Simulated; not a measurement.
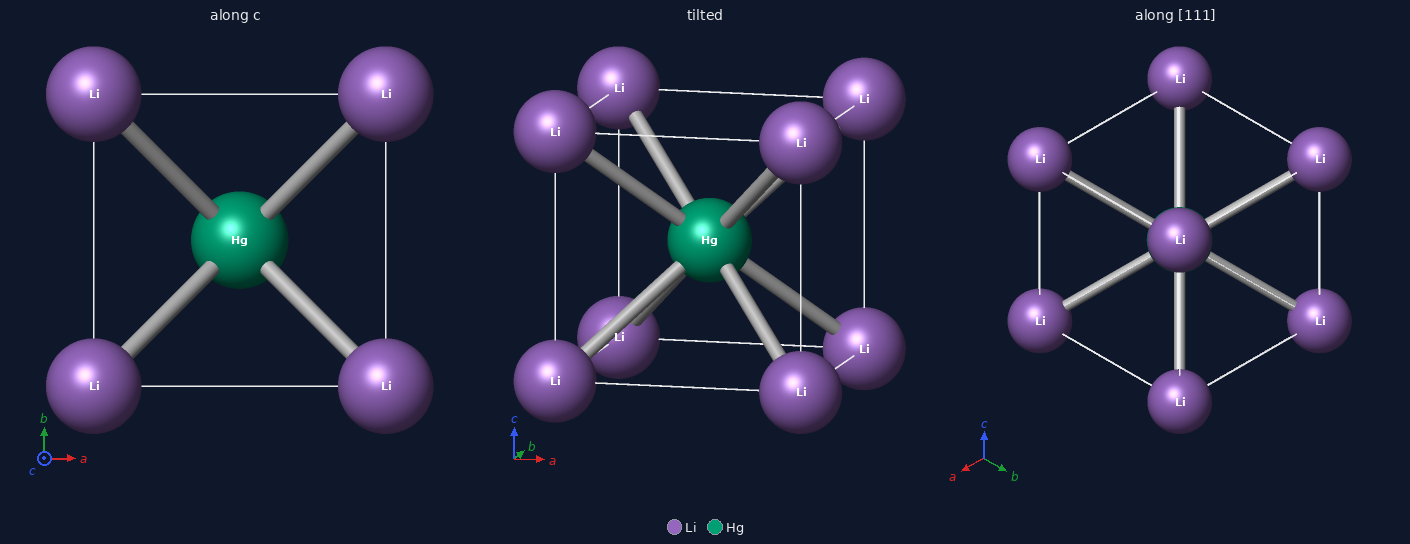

Shown here is a ball-and-stick view of the crystal, taken along the c axis, slightly off an axis and along [111]. The wireframe shows the conventional unit cell.

What structure is drawn here?

The material is LiHg. It is primitive cubic, space group Pm-3m (No. 221). This arrangement goes by the name caesium chloride (CsCl, B2) type. The cell comprises 1 formula unit: 1 Li, 1 Hg. Each Li has eight Hg in a cubic arrangement. Hg is coordinated by eight Li in a cubic arrangement. The bonds build a three-dimensional framework.

The model was built from a structure as deposited in the Crystallography Open Database. The cell was then strained or its atoms displaced on purpose. A calculation with the program used it as input.

Timing: the PBE single point behind this (2 atoms in its input) took 2.9 s (wall time) on one thread (processor not recorded). The program was a development build.
